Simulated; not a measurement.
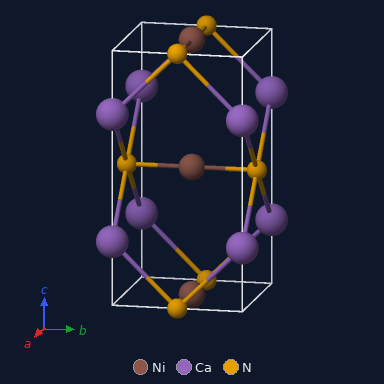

System: CaNiN, space group P4_2/mmc (No. 131). The picture shows the conventional cell.

The given structure:
```yaml
crystal:
  lattice:
    - [3.58090, 0.00000, 0.00000]
    - [0.00000, 3.58090, 0.00000]
    - [0.00000, 0.00000, 7.00960]
  atoms:
    - { symbol: Ni, position: [0.50000, 0.50000, 0.50000] }
    - { symbol: Ni, position: [0.50000, 0.50000, 0.00000] }
    - { symbol: Ca, position: [0.00000, 0.00000, 0.75000] }
    - { symbol: Ca, position: [0.00000, 0.00000, 0.25000] }
    - { symbol: N, position: [0.50000, 0.00000, 0.50000] }
    - { symbol: N, position: [0.00000, 0.50000, 0.00000] }
```

Computed with an electronic-structure code: plane-wave DFT, collinear spins; energies at scaled volumes of the given cell, shape and fractions fixed, counted from the fit's minimum, third-order Birch-Murnaghan fit. Level: PBE, collinear spin.

k mesh 8×8×4; occupations Fermi–Dirac; smearing width 0.05 eV; potentials built-in PAW; wave cutoff 420 eV; density cutoff 1680 eV.

Describe the result: the energy and pressure against volume. The volume takes the values 14.08, 14.38, 14.68, 14.98, 15.28, 15.58, 15.88 Å³/atom.

A third-order Birch–Murnaghan fit gives V0 = 14.85 Å³/atom, B0 = 113 GPa and B′ = 4.4. The energy is 15.34 meV/atom at volume 14.08 Å³/atom and 22.31 meV/atom at 15.88 Å³/atom; the lowest computed point is at volume 14.98 Å³/atom (0.42 meV/atom), and no other minimum shows. The pressure falls from 6.73 GPa at volume 14.08 Å³/atom to −6.54 GPa at 15.88 Å³/atom, and changes sign near 14.85 Å³/atom.

```json
{"volume (Å³/atom)": "14.08", "energy (meV/atom)": "15.34", "pressure (GPa)": "6.73"}
{"volume (Å³/atom)": "14.38", "energy (meV/atom)": "5.47", "pressure (GPa)": "3.87"}
{"volume (Å³/atom)": "14.68", "energy (meV/atom)": "0.68", "pressure (GPa)": "1.31"}
{"volume (Å³/atom)": "14.98", "energy (meV/atom)": "0.42", "pressure (GPa)": "-0.98"}
{"volume (Å³/atom)": "15.28", "energy (meV/atom)": "4.19", "pressure (GPa)": "-3.03"}
{"volume (Å³/atom)": "15.58", "energy (meV/atom)": "11.61", "pressure (GPa)": "-4.87"}
{"volume (Å³/atom)": "15.88", "energy (meV/atom)": "22.31", "pressure (GPa)": "-6.54"}
```

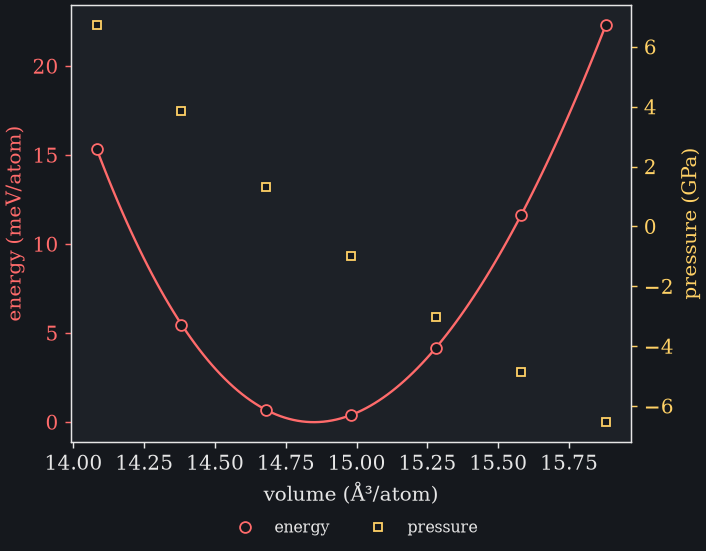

Keep in mind: shape and atomic fractions are frozen while scaling, which makes layered, chain and framework solids too stiff.

Run time: the PBE equation of state behind this (6 atoms in its input) took 2.5 min of wall time on 2 threads of Intel Xeon at 2.7 GHz. The host was shared, and the program was a development build.
